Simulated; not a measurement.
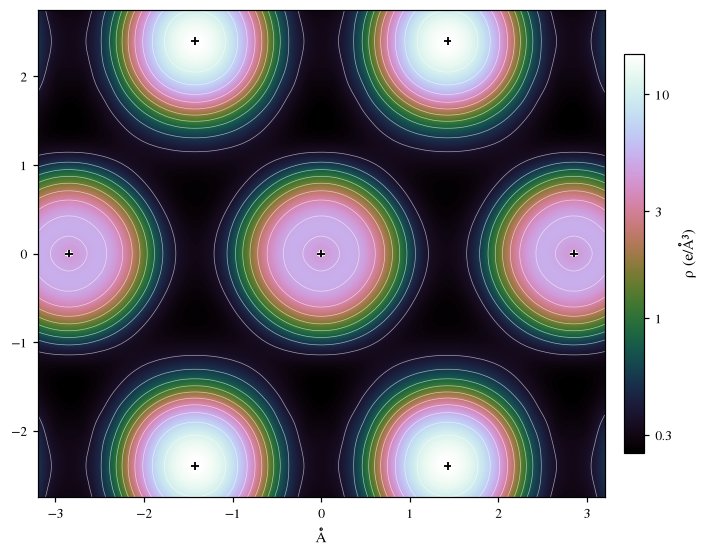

The valence pseudo-density on a plane through atoms (crosses mark nuclei in the plane).

Method: DFT PBEsol, scalar-relativistic, plane waves, PAW.

Candidates:
A. Au, a = 2.75 Å, b = 2.75 Å, c = 5.12 Å, α = 90.00°, β = 90.00°, γ = 120.00°. Space group P6₃/mmc; changed on purpose from its base cell (strain -0.050 along x and y, +0.050 along z, atoms carried along); computed pressure about 5 GPa in this cell.
B. NbRh, a = 2.85 Å, b = 2.85 Å, c = 3.85 Å, α = 90.00°, β = 90.00°, γ = 90.00°. Space group P4/mmm; changed on purpose from its base cell (volume × 1.02, shape and atoms relaxed); computed pressure about −5 GPa in this cell; computed without spin polarisation.
C. YIr₂, a = 7.18 Å, b = 7.18 Å, c = 7.18 Å, α = 90.00°, β = 90.00°, γ = 90.00°. Space group Fd-3m; changed on purpose from its base cell (volume × 0.88); computed pressure about 37 GPa in this cell; computed without spin polarisation.

Question: Which system is this?

Answer: Candidate B: NbRh on the (011) plane of the conventional cell, which holds Nb and Rh. Nb–Rh (2.79 Å): the density is about 0.32 e/Å³ at the midpoint. Rh–Rh (2.85 Å): ρ at the midpoint is about 0.31 e/Å³.

Wall time of the runs: PBEsol single point (2 runs, 2 to 6 atoms), 9.1 to 9.6 s each; PBEsol fixed-volume relaxation (2 atoms), 38 s. They ran on one thread of Arm Neoverse V1. The times give a sense of scale, and aren't a controlled comparison. The hosts were shared, so the times are rough. The program was a development build.
